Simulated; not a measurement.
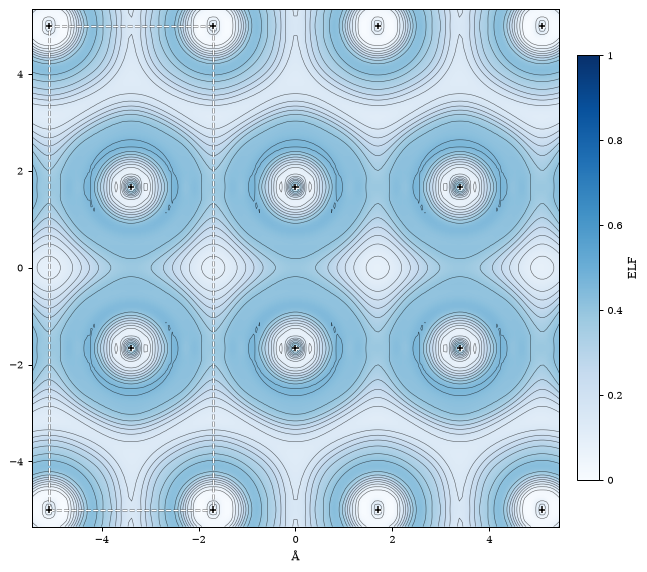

The electron localisation function on a plane through atoms (crosses mark nuclei in the plane).

All numbers below come from an electronic-structure code, DFT PBE, scalar-relativistic, plane waves, PAW.

Candidates:
A. Ge (distorted or defective cell), a = 5.76 Å, b = 5.76 Å, c = 5.76 Å, α = 90.00°, β = 90.00°, γ = 90.00°. 
B. CaFe2P2, a = 3.83 Å, b = 3.83 Å, c = 9.93 Å, α = 90.00°, β = 90.00°, γ = 90.00°. Space group I4/mmm; computed without spin polarisation.
C. TlBi2, a = 5.77 Å, b = 5.77 Å, c = 3.40 Å, α = 90.00°, β = 90.00°, γ = 120.00°. Space group P6/mmm; a cell that goes back to a database of computed crystals (as listed there, or changed since), not necessarily the ambient phase; computed without spin polarisation.

Which candidate gave the map?

Answer. Candidate C: TlBi2 on the (110) plane of the conventional cell, which holds Tl and Bi. Bi–Bi (3.33 Å): the ELF is about 0.40 at the midpoint. Tl–Tl (3.40 Å): the ELF is about 0.15 at the midpoint (no localised pair shows between them).

Timing: 3 timed runs behind this (inputs of 3 to 7 atoms) needed 13 s to 2.9 min of wall time each, on 1 to 4 threads of AMD EPYC (Zen 3) or Arm Neoverse V2. The hosts were shared, and the program was a development build.
